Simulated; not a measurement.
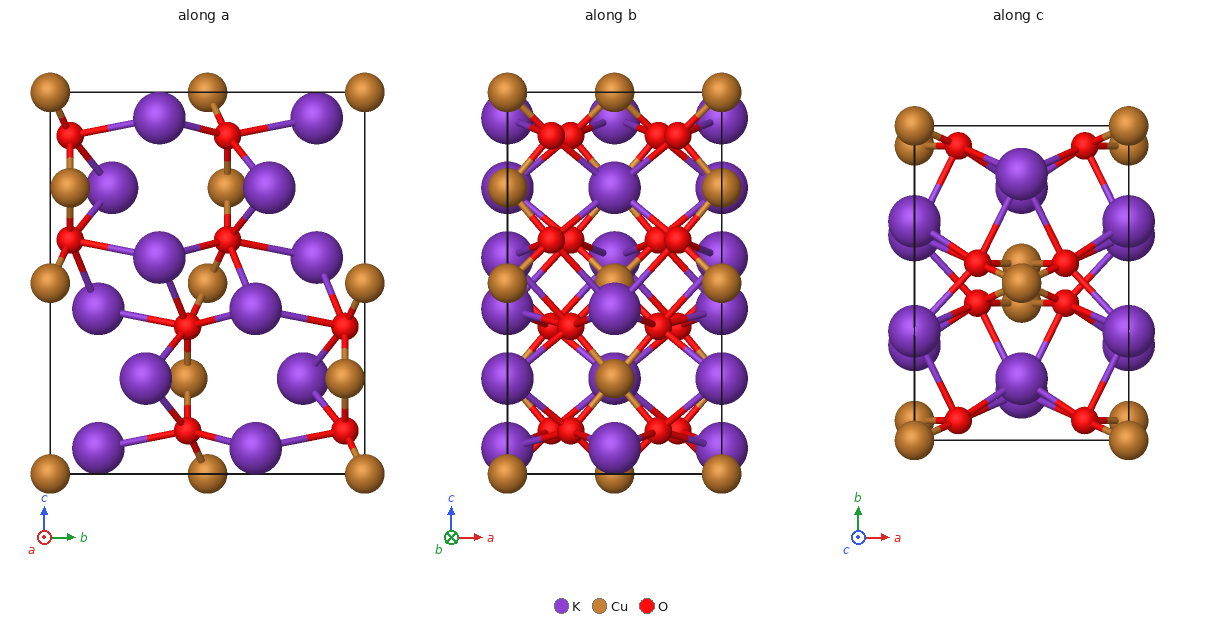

Figure: ball-and-stick view along the a axis, along the b axis and along the c axis. The wireframe shows the conventional unit cell.

Edges and angles: a = 6.097 Å, b = 8.952 Å, c = 10.860 Å, α = 90.00°, β = 90.00°, γ = 90.00°.

The composition is K3Cu2O4.

Q: Which of the Bravais lattices applies?

A: Base-centred orthorhombic.

Q: Which atoms are bonded to Cu?

A: Each Cu has four O in a distorted square planar arrangement at about 1.8 to 1.9 Å. Some metal-metal contacts may not be counted.

Q: What does the coordination shell of O look like?

A: Each O has four K and two Cu (about 2.6 to 2.9 Å to K, 1.8 to 1.9 Å to Cu).

Q: Does the bonding give isolated units, chains, sheets or a framework?

A: With all bonds counted the structure is a three-dimensional framework. Leaving out the bonds to K, what remains is CuO2 chains along [001].

The structure was taken from a structure listed in the Materials Project. Earlier steps of the study may have refined or changed the cell and positions. It was the input of a calculation with the program.

The run behind this (18 atoms in its input) took 1.8 min of wall time on one thread of Intel Xeon Platinum 8488C (Sapphire Rapids). The command was `dft run input.yaml --threads 1 --pin off --max-ram 2560MiB --backend cpu --events-out ev --progress --plain --runs-dir out`. The host was shared, so the time is rough. The program was a development build.
